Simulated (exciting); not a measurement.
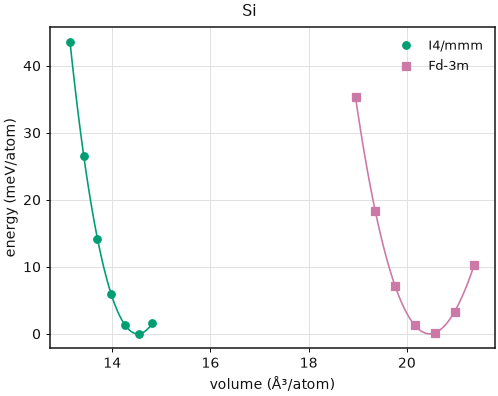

Figure. Energy against volume, with one curve for each structure, for Si. Each energy curve has its own zero, so the curves don't rank the structures.

Settings that differ: I4/mmm: k mesh 13×13×13; Fd-3m: k mesh 8×8×8.

The fitted equilibrium volumes, smallest first, are I4/mmm 14.521, Fd-3m 20.466 Å³/atom. The fitted bulk moduli, smallest first, are I4/mmm 87.1, Fd-3m 88.6 GPa.

Computed with exciting sodium: all-electron LAPW DFT, no spin polarisation; energies at scaled volumes of the given cell, shape and fractions fixed, counted from the fit's minimum, third-order Birch-Murnaghan fit. Level: PBE.

occupations Fermi–Dirac; smearing width 0.05 eV; potentials all electron LAPW+lo, shipped species files.

Limits of the calculation: shape and atomic fractions are frozen while scaling, which makes layered, chain and framework solids too stiff.

Cost: 14 of the runs behind this (PBE equation of state) took 16 to 23 s of wall time each (median 19 s), on one thread of Arm Neoverse V1 or Intel Xeon Gold 6455B (Sapphire Rapids). Launch command: `OMP_NUM_THREADS=1 exciting_smp`. The hosts were shared with other jobs, which can slow a run.
